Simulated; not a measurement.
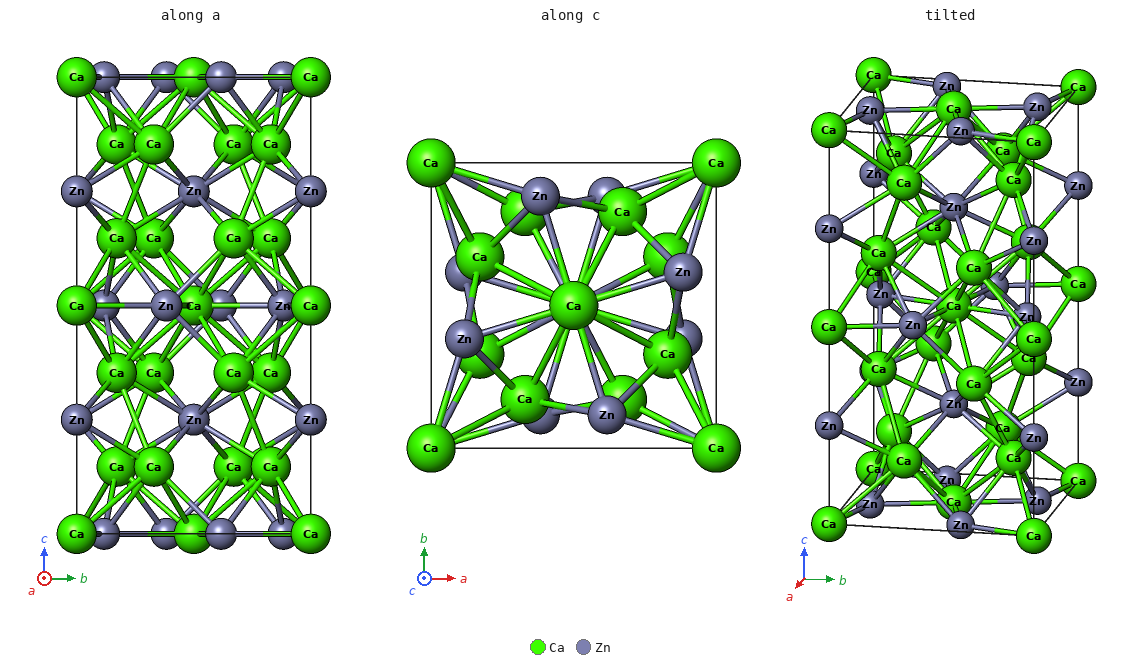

This ball-and-stick model is shown along the a axis, along the c axis and slightly off an axis. The parallelepiped is the conventional unit cell.

What structure is drawn here?

The solid is Ca₅Zn₃. Space group I4/mcm (No. 140), lattice body-centred tetragonal. Content of the cell: 20 Ca, 12 Zn (Z = 4). The coordination, counted out to bonding distance, is Ca 9 to 12 (mean 9.6) and Zn 8 to 9 (mean 8.7).

The model was built from a structure listed in the Materials Project. The geometry was optimised with the program, DFT PBE, scalar-relativistic, plane waves, PAW.

Cost: the PBE cell relaxation behind this (16 atoms in its input) needed 24 min of wall time on one thread of Arm Neoverse V1, with a peak memory of 2 GiB. The host was shared with other jobs. The program was a development build.
